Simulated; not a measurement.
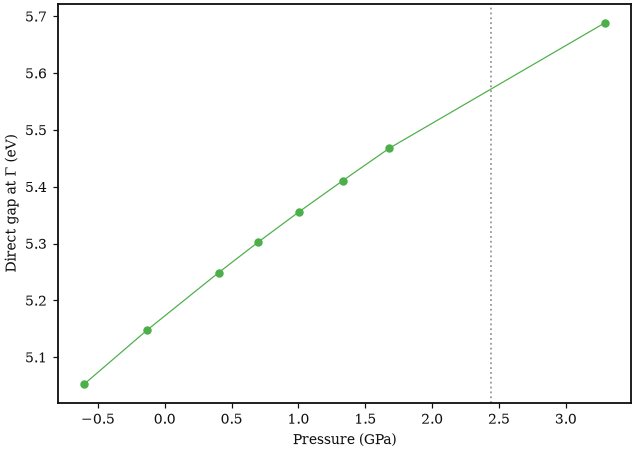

Direct gap at Γ. One run is left out (dotted line).

System: CsCl-type RbCl, space group Pm-3m, 2 atoms in the cell. The cell is scaled uniformly. Level of theory: LDA, built-in PAW set, no spin polarisation, no spin-orbit coupling, 7×7×7 k mesh, 420 eV cutoff, Fermi-Dirac smearing of 0.02 eV.

```csv
pressure,Γ (eV),volume (Å³/atom)
−0.6 GPa,5.05,27.77
−0.1 GPa,5.15,27.25
0.4 GPa,5.25,26.72
0.7 GPa,5.30,26.46
1.0 GPa,5.36,26.20
1.3 GPa,5.41,25.94
1.7 GPa,5.47,25.67
3.3 GPa,5.69,24.63
```

> Estimate the values at 2.4 GPa.

A fit through the other points gives 5.58 eV at Γ (a parabola). The run itself gives 5.59 eV, within 0.01 eV of the estimate.

> What is the pressure coefficient?

A straight line through the points has a slope of +164 at Γ (meV per GPa). The points bend away from straight lines by up to 0.03 eV, so these are means over the range.

The smallest gap over all k points computed is 5.00, 5.10, 5.21, 5.27, 5.32, 5.38, 5.45, 5.57 and 5.69 eV in turn; it lies up to 0.05 eV under the lowest value plotted. The PAW data sets were made with another functional. LDA, GGA and most meta-GGA functionals understate gaps. The usual form of RbCl is rocksalt. A mesh with an odd division misses points of the zone boundary, where a smaller gap can lie.

Run times: 9 timed runs behind this (inputs of 2 atoms) took 1.9 to 12 s of wall time each (median 2.1 s), on one thread of Arm Neoverse V1 or Intel Xeon Platinum 8375C (Ice Lake). Launch command: `dft run input.yaml --threads 1 --pin off --max-ram 3072MiB --backend cpu --events-out ev --progress --plain --runs-dir out`. The hosts were shared, so the times are rough. The program was a development build.
